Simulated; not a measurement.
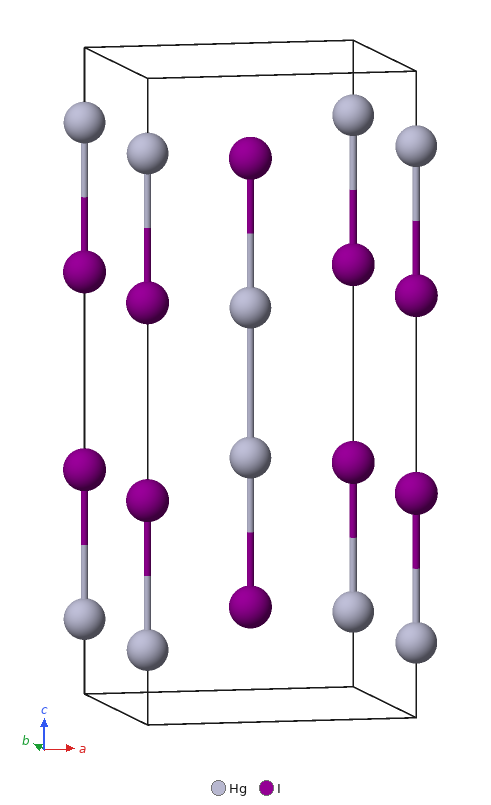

The crystal in a ball-and-stick representation, seen slightly off an axis. Lines trace the edges of the conventional unit cell. Cell: a = 4.91 Å, b = 4.91 Å, c = 11.58 Å, α = 90.00°, β = 90.00°, γ = 90.00°.

The geometry is that of a structure as deposited in the Crystallography Open Database, scaled to 98.7 % of the listed volume, without relaxation. It was the input of a calculation with the program.

### In words:

The solid is HgI. The structure has I4/mmm (No. 139) symmetry and a body-centred tetragonal lattice. Counting shared atoms by their share gives 4 Hg, 4 I, or 8 atoms. Each Hg atom is coordinated by one I and one Hg in a linear arrangement (about 2.7 Å to I, 2.7 Å to Hg). Each I atom has one Hg at about 2.7 Å around it. The bonds build separate Hg2I2 groups.

The calculation used DFT, PAW plane waves, r2SCAN, with 500 eV cutoff, k-points about 0.26 Å⁻¹ apart, Fermi-Dirac smearing of 0.026 eV, no spin polarisation.

### Classify it as metallic or gapped, with the value.

A semiconductor at this level, with a gap of 1.99 eV on the k-mesh.

### How are the electrons shared out in a Bader analysis?

Hg +0.30 e; I -0.30 e.

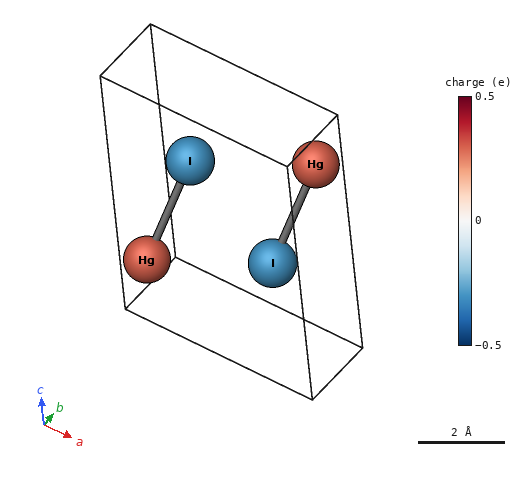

The atoms coloured by those charges. The run's cell of 4 atoms is drawn in a reduced setting, so axes and origin can differ from the first picture.

### Is this the optimised geometry for these settings?

No. The largest force is 1.10 eV/Å, on Hg. The pressure is 1.8 GPa, so the cell would expand. The stress isn't hydrostatic: its largest component is 2.9 GPa in size.

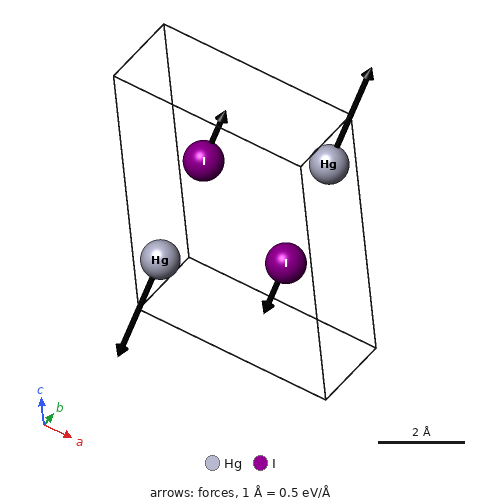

The forces as arrows. The run's cell of 4 atoms is drawn in a reduced setting, so axes and origin can differ from the first picture.

Timing: the run behind this (4 atoms in its input) took 1.7 min of wall time on one thread (processor not recorded). The program was a development build.
